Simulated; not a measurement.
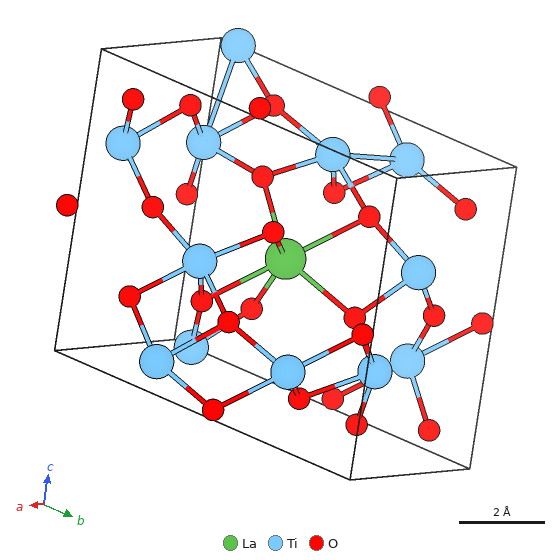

An orthographic ball-and-stick view of the structure, from a general direction. The frame is the supercell; atoms at its boundary are shown with their periodic copies. The host is TiO2, in a cell of 30 sites, and the cell carries a charge of -1.

> Identify the point defect.

Lanthanum on a titanium site (a substitutional impurity). It is bonded to six O at about 2.2 to 2.3 Å. Some metal-metal contacts may not be counted.

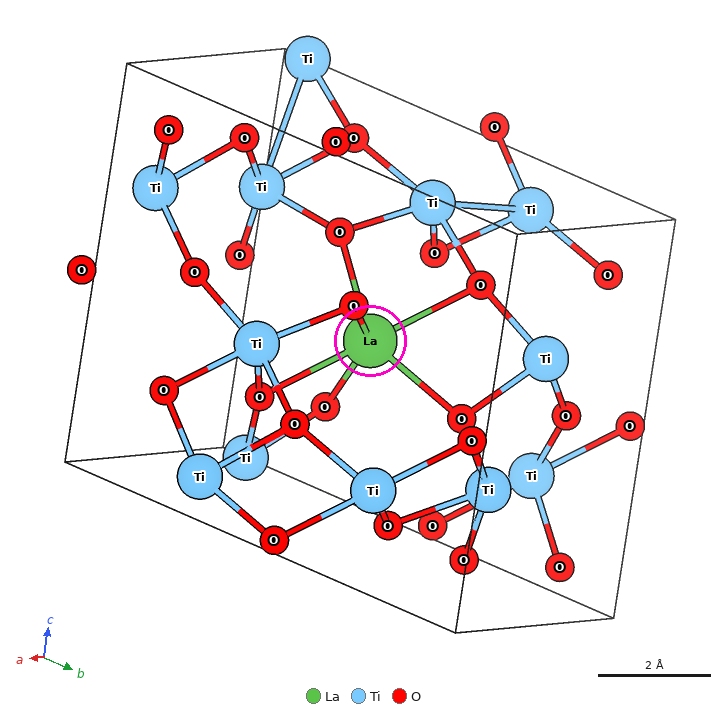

The same cell with a ring at the defect's site.

The atoms were relaxed in the host's cell with DFT PBEsol, scalar-relativistic, plane waves, PAW.

Time and hardware: the PBEsol relaxation behind this (30 atoms in its input) took 27 s of wall time on 8 threads of Arm Neoverse V1, with a peak memory of 1.1 GiB. The machine was shared with other jobs. The program was a development build.
